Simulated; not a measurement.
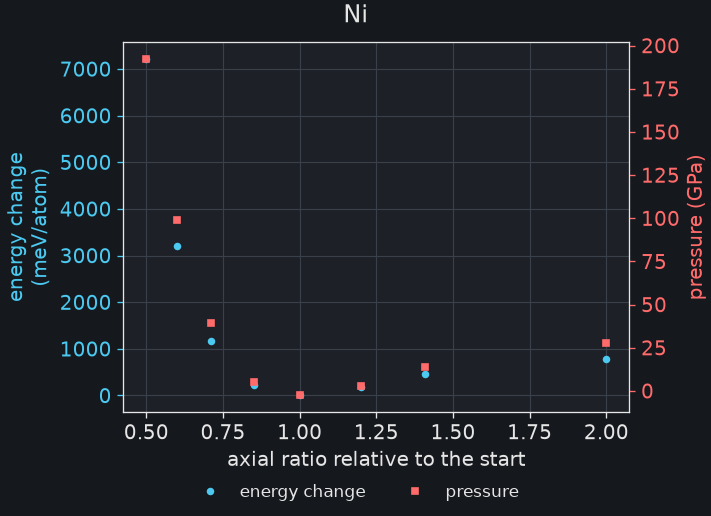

Method: deformation of a crystal at fixed volume, lengths along the axis scaled against those across it, fractional coordinates fixed, by plane-wave density functional theory with PAW datasets, free energies less that of the undisturbed cell, pressure positive in compression; scalar-relativistic. Level: PBEsol, collinear spin.

- wave cutoff: 420 eV
- k mesh: 26×26×26
- occupations: Gaussian
- smearing width: 0.15 eV
- k shift: (0, 0, 0) (mesh steps)
- start: as given
- path: trigonal
- axis direction: (0.5774, 0.5774, 0.5774) (Cartesian unit vector)

Starting cell:
```yaml
crystal:
  lattice:
    - [-1.38372, 1.38372, 1.38372]
    - [1.38372, -1.38372, 1.38372]
    - [1.38372, 1.38372, -1.38372]
  atoms:
    - { symbol: Ni, position: [0.00000, 0.00000, 0.00000] }
```

Energy change and pressure against relative axial ratio for Ni, space group Im-3m (No. 229).

The energy change is 7217 meV/atom at relative axial ratio 0.50 and 772 meV/atom at 2.00; the lowest computed point is at relative axial ratio 1.00 (0 meV/atom), and no other minimum shows. The pressure goes from 192 GPa at relative axial ratio 0.50 to 28 GPa at 2.00, not monotonically, with a low of −3 GPa at 1.00, and changes sign near 0.95 and 1.10.

Caveats: atoms far too close at some points of the scan; reference crystal is not relaxed; state may not be the lowest.

Cost: 8 of the runs behind this (PBEsol single point) took 20 s to 2.3 min of wall time each (median 83 s), on one thread of Intel Xeon Platinum 8259CL (Skylake/Cascade Lake) or Intel Xeon at 2.7 GHz. Launch command: `dft run input.yaml --threads 1 --pin off --max-ram 2560MiB --backend cpu --events-out ev --progress --plain --runs-dir out`. The hosts were shared, and the program was a development build.
